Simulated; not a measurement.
# AgCl (Pm-3m): notebook

The runs below take AgCl through single point, relaxation of cell and atoms, with PBE, LDA, revPBE.

Program: an electronic-structure code. These are calculated values, not measurements. Logs are shortened: lines on timing, memory, paths and dates and some standing lists are left out, and cuts for length are marked.

**1. The structure**

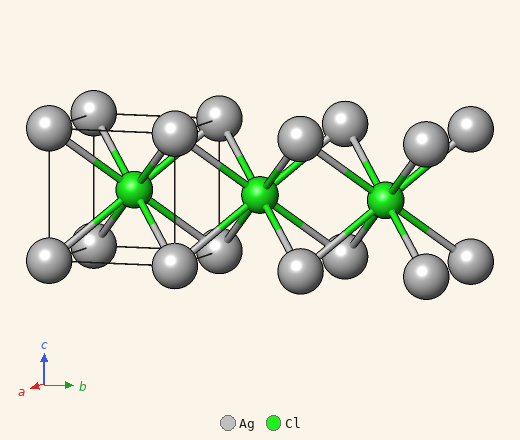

The structure, seen slightly off an axis (silver light grey, chlorine green).

Measurements of this composition are mostly on another form, of space group No. 225.

**2. Single point, PBE**

input.yaml reads:

```yaml
crystal:
  lattice:
    - [3.433973, 0.0, 0.0]
    - [0.0, 3.433973, 0.0]
    - [0.0, 0.0, 3.433973]
  atoms:
    - { symbol: Ag, position: [0.0, 0.0, 0.0] }
    - { symbol: Cl, position: [0.5, 0.5, 0.5] }
hamiltonian:
  xc: pbe
  pseudopotentials: { kind: paw }
kpoints:
  mp_grid: { grid: [8, 8, 8] }
scf:
  occupations: { method: gaussian, width: 0.1 }
output:
  forces: true
  stress: true
  eigenvalues: true
```

Potentials or basis: built-in PAW.

Command:

```bash
$ dft run input.yaml --threads 2 --pin off --max-ram 5632MiB --backend cpu --events-out ev --progress --plain --runs-dir out
```

What it wrote:

```text
Warning: RAYON_NUM_THREADS=2 ignored (pool sized by the plan → 2); use --threads N
Engine: dft, aarch64-unknown-linux-gnu
Pseudopotentials: kind: paw
Pseudopotential: Ag, paw, valence charge 19, recommended cutoff 420 eV (normal), Ag.paw
Pseudopotential: Cl, paw, valence charge 7, recommended cutoff 420 eV (normal), Cl.paw
Functional definition: PBE
  parameter kappa = 0.804
  parameter beta = 0.06672455060314922
  exchange = pbe_x(kappa = kappa, mu = beta*pi^2/3)
  correlation = pbe_c(beta = beta)
Crystal: 2 atoms, lattice volume = 40.494 Å³
Basis set: ecut = 420 eV, 751 PW (Γ), exchange–correlation on 48×48×48 points (8 copies of the dense FFT grid, shifted against one another)
Bands: 17, of which v1, the nominal top of the filled ones, is band 13 counted from 1 (12 counted from 0)
Symmetry: 48 space group operations
Space group: Pm-3m (ITA 221), of the structure as read, at distance tolerance 3.4e-5 Å
k-points: 35 of 512
Non-local potential: Ag, projectors of the file, l = 0: 3, l = 1: 2, l = 2: 2, l = 3: 1
Non-local potential: Cl, projectors of the file, l = 0: 2, l = 1: 2, l = 2: 2
PAW form: soft (Blöchl's): semilocal exchange-correlation on the pseudo side does not see the compensation charge
PAW one-centre angular grid: Ag, 590 points (default); XC on 64 Gauss nodes
PAW one-centre angular grid: Cl, 110 points (default); XC on 64 Gauss nodes
Initial density: superposition of atomic densities (neutral atoms: chi_scale 0, normalization atom), corrected by the library's trained network
Initial wavefunctions: pseudopotential atomic-orbital guess
Functional: x = pbe(κ = 0.804, μ = 0.2195149727645171), c = pbe(β = 0.06672455060314922)
SCF iter   1: F=—  HF=-8670.619711 eV  |F-HF|=—  |Δ(HF+E_count)|=         —  Δρ=1.62e-3  dr2=6.21e-4  ethr=1.77e-3  ⟨swp⟩=5.5  Hψ=2739  notcnv=0
preconditioner: auto → none  [insulator: Δε(μ)=0.577 eV  Ē_g=11.074 eV  σ=0.100 eV  W_gap=1.00  n_scr=6 (ndim 8)  ℏωp=24.8 eV  f_vac=0.000  D(μ)=0.00/eV (n_scr^D=0)  ε∞_Penn≈6.0]
SCF iter   2: F=—  HF=-8670.620043 eV  |F-HF|=—  |Δ(HF+E_count)|=   3.32e-4  Δρ=9.63e-4  dr2=1.81e-4  ethr=2.39e-6  ⟨swp⟩=2.2  Hψ=1331  notcnv=0
SCF iter   3: F=—  HF=-8670.620004 eV  |F-HF|=—  |Δ(HF+E_count)|=   3.95e-5  Δρ=4.50e-4  dr2=1.70e-5  ethr=6.97e-7  ⟨swp⟩=2.4  Hψ=920  notcnv=0
SCF iter   4: F=—  HF=-8670.620031 eV  |F-HF|=—  |Δ(HF+E_count)|=   2.77e-5  Δρ=7.11e-5  dr2=7.10e-7  ethr=6.55e-8  ⟨swp⟩=2.6  Hψ=928  notcnv=0
iter 5 did not close the SCF: its close was put off for the readings that it lacked (scf_convergence_deferred on its scf_iter line)
SCF iter   5: F=-8670.620031 eV  HF=-8670.620031 eV  |F-HF|=2.18e-8  |Δ(HF+E_count)|=   1.01e-7  Δρ=1.43e-5  dr2=3.74e-8  ethr=2.73e-9  ⟨swp⟩=2.7  Hψ=928  notcnv=0
SCF iter   6: F=-8670.620031 eV  HF=-8670.620031 eV  |F-HF|=8.71e-10  |Δ(HF+E_count)|=   3.70e-8  Δρ=2.75e-6  dr2=3.39e-9  ethr=1.44e-10  ⟨swp⟩=2.0  Hψ=1931  notcnv=0
SCF 1 converged in 6 iterations: F = -8670.620031 eV  dr2 = 3.39e-9
SCF converged after 6 iterations
Free energy (F): -8670.620031 eV
Harris-Foulkes:  -8670.620031 eV  (|F-HF|=8.71e-10)
Internal energy: -8670.620031 eV  (E = F + TS)
E sigma→0 (E₀):  -8670.620031 eV
Entropy (-TS):   -0.000000 eV (-0.000 meV/atom)
Fermi energy:    8.706292 eV
--- Per-component energies (eV) ---
  E_band       = -341.909904
  E_kinetic    = 688.408387
  E_local      = -3086.545619  (includes V_loc(G=0)·N_el)
  E_nonlocal   = 112.775036
  E_hartree    = 1355.391232
  E_xc         = -289.689138
  E_vxc        = -353.765942  (∫ρ·V_xc dr)
  E_paw        = -4564.704122  (= ΣΔE_a)
  E_vpaw       = -413.566727  (= ΣTr[D̂ρ^β])
  E_aug_tail   = 0.000407  (compensation charges beyond the density's cutoff)
  E_ewald      = -2886.256214
  E_smearing   = -0.000000  (= −TS)
  E_closure    = 0.000000  (closes the sum)
  Σ components = -8670.620031   (vs F -8670.620031, Δ=0.00e0)
--- Forces (eV/Å), atoms counted from 1 ---
  atom   1  Ag    -0.00000000    -0.00000000     0.00000000
  atom   2  Cl     0.00000000     0.00000000     0.00000000
  max |Σ_I F_I| component: 3.29e-31 eV/Å
--- Stress (GPa, compression-positive) ---
       -0.123582       0.000000      -0.000000
        0.000000      -0.123582       0.000000
        0.000000       0.000000      -0.123582
  P = ⅓ Tr σ = -0.1236 GPa (-1.236 kbar)
--- Band table (eV; the first three rows and the last of 35) ---
  k-point 0: bands = ["-81.1640", "-44.6912", "-44.6912", "-44.6912", "-6.1653", "5.6894", "5.6894", "6.6261", "6.6261", "6.6261", "6.9038", "6.9038", "6.9038", "8.9783", "17.7339", "17.7339", "22.0744"]
  k-point 1: bands = ["-81.1640", "-44.6926", "-44.6911", "-44.6911", "-6.1029", "5.4760", "5.7101", "6.2595", "6.2595", "6.4751", "6.6333", "7.3253", "7.3253", "9.7124", "17.7310", "17.7612", "21.1176"]
  k-point 2: bands = ["-81.1638", "-44.6961", "-44.6909", "-44.6909", "-5.9449", "4.5526", "5.7607", "5.8839", "5.8839", "6.5415", "6.6510", "7.8439", "7.8439", "10.8959", "16.9983", "17.7228", "19.7221"]
  k-point 34: bands = ["-81.1630", "-44.6993", "-44.6993", "-44.6993", "-5.0372", "4.1081", "4.1081", "4.1081", "6.9404", "6.9404", "8.2308", "8.2308", "8.2308", "13.1880", "13.1880", "13.1880", "15.1646"]
```

It took 0.75 s on 2 threads of Arm Neoverse V1, shared host; peak memory 0.29 GiB.

What came out:

* Free energy: -8670.6200 eV
* Pressure: -0.1 GPa
* Band gap on the k mesh: 0.57 eV, indirect (least direct gap 2.07 eV)

A k mesh can miss the band edges. As with any semilocal functional, this PBE gap is likely too small.

**3. Single point, LDA**

Edit input.yaml of step 2 so:

```diff
@@ -9,3 +9,3 @@
 hamiltonian:
-  xc: pbe
+  xc: lda
   pseudopotentials: { kind: paw }
@@ -14,3 +14,3 @@
 scf:
-  occupations: { method: gaussian, width: 0.1 }
+  occupations: { method: gaussian, width: 0.02 }
 output:
```

Potentials or basis: built-in PAW.

Command:

```bash
$ dft run input.yaml --threads 2 --pin off --max-ram 5632MiB --backend cpu --events-out ev --progress --plain --runs-dir out
```

It took 0.91 s on 2 threads of Arm Neoverse V1, shared host; peak memory 0.29 GiB.

Results (log left out):

| Item | Value |
| --- | --- |
| Free energy | -8502.5294 eV |
| Pressure | -7.6 GPa |
| Band gap on the k mesh | 0.28 eV, indirect (least direct gap 1.79 eV) |

Levels at points of the mesh, in eV from the valence-band top:
| k point | band 9 | band 10 | band 11 | band 12 | band 13 | band 14 | band 15 | band 16 | band 17 |
| --- | --- | --- | --- | --- | --- | --- | --- | --- | --- |
| (0.00, 0.00, 0.00) | -1.85 | -1.85 | -1.52 | -1.52 | -1.52 | 0.28 | 9.17 | 9.17 | 13.34 |
| (0.00, 0.00, -0.50) | -2.66 | -1.79 | -1.47 | 0.00 | 0.00 | 4.62 | 5.28 | 9.12 | 9.69 |
| (0.00, -0.50, -0.50) | -2.17 | -2.14 | -2.14 | -1.54 | -0.87 | 2.52 | 8.67 | 8.67 | 10.33 |
| (-0.50, -0.50, -0.50) | -1.52 | -1.52 | -0.19 | -0.19 | -0.19 | 4.51 | 4.51 | 4.51 | 6.40 |

A k mesh can miss the band edges. As with any semilocal functional, this LDA gap is likely too small.

**4. Relaxation of cell and atoms, revPBE**

Edit input.yaml of step 3 so:

```diff
@@ -9,3 +9,3 @@
 hamiltonian:
-  xc: lda
+  xc: revpbe
   pseudopotentials: { kind: paw }
@@ -14,3 +14,3 @@
 scf:
-  occupations: { method: gaussian, width: 0.02 }
+  occupations: { method: tetrahedron }
 output:
@@ -18,2 +18,5 @@
   stress: true
-  eigenvalues: true
+relax:
+  f_tol: 0.01
+  max_steps: 40
+  cell: { stress_tol: 0.05 }
```

Command:

```bash
$ dft run input.yaml --threads 2 --pin off --max-ram 5632MiB --backend cpu --events-out ev --progress --plain --runs-dir out
```

It took 3 s on 2 threads of Arm Neoverse V1, shared host; peak memory 0.3 GiB.

The run converged. Its results:

* Free energy: -8679.0125 eV
* Relaxed volume: 21.35 Å³/atom
* Relaxed cell: a = 3.495 Å, b = 3.495 Å, c = 3.495 Å, α = 90.00°, β = 90.00°, γ = 90.00°
* Space group after relaxing: Pm-3m (No. 221)
* Energy gained by relaxing: 7.4 meV/atom
* Ionic steps: 4
* Pressure after relaxing: 0.0 GPa
* Band gap on the k mesh: 0.69 eV, indirect (least direct gap 2.02 eV)

The path:
```
step  energy change (eV)  largest force (eV/Å)  volume (Å³)
   1              0.0000                0.0000        40.49
   2             -0.0144                0.0000        42.54
   3             -0.0145                0.0000        42.70
   4             -0.0149                0.0000        42.70
```

Final structure:
```
Ag Cl
1.0
     3.49528    0.00000    0.00000
     0.00000    3.49528    0.00000
     0.00000    0.00000    3.49528
Ag Cl
1 1
Direct
  0.00000 0.00000 0.00000
  0.50000 0.50000 0.50000
```

Levels at points of the mesh, in eV from the valence-band top:
```
              k point  band 9  band 10  band 11  band 12  band 13  band 14  band 15  band 16  band 17
   (0.00, 0.00, 0.00)   -1.67    -1.67    -1.33    -1.33    -1.33     0.69     9.46     9.46    13.40
  (0.00, 0.00, -0.50)   -2.37    -1.62    -1.34     0.00     0.00     5.02     5.35     9.56    10.02
 (0.00, -0.50, -0.50)   -1.96    -1.91    -1.91    -1.41    -0.76     2.93     8.84     8.84    10.54
(-0.50, -0.50, -0.50)   -1.40    -1.40    -0.18    -0.18    -0.18     5.06     5.06     5.06     6.62
```

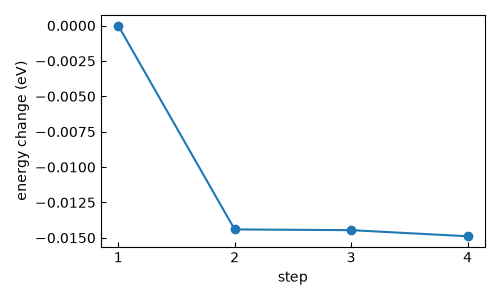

Energy along the run.

Caveat: the plane-wave basis is chosen anew once the cell has moved, so the energies of steps on either side of that aren't comparable; with tetrahedron occupations forces and stress needn't match the slope of the energy. A k mesh can miss the band edges.

**5. Summary**

```csv
task,level,cell,smearing,gap on the mesh (eV),pressure (GPa)
single point,PBE,as given,gaussian 0.1 eV,0.57,-0.1
single point,LDA,as given,gaussian 0.02 eV,0.28,-7.6
relaxation of cell and atoms,revPBE,relaxed,tetrahedron,0.69,0.0
```

Alike in all rows: potentials or basis built-in PAW; no spin polarisation; k mesh 8 × 8 × 8; cutoff (eV) 420.

Caveats: the plane-wave basis is chosen anew once the cell has moved, so the energies of steps on either side of that aren't comparable (some runs); with tetrahedron occupations forces and stress needn't match the slope of the energy (some runs).

Absolute energies hang on the potentials; compare differences alone.
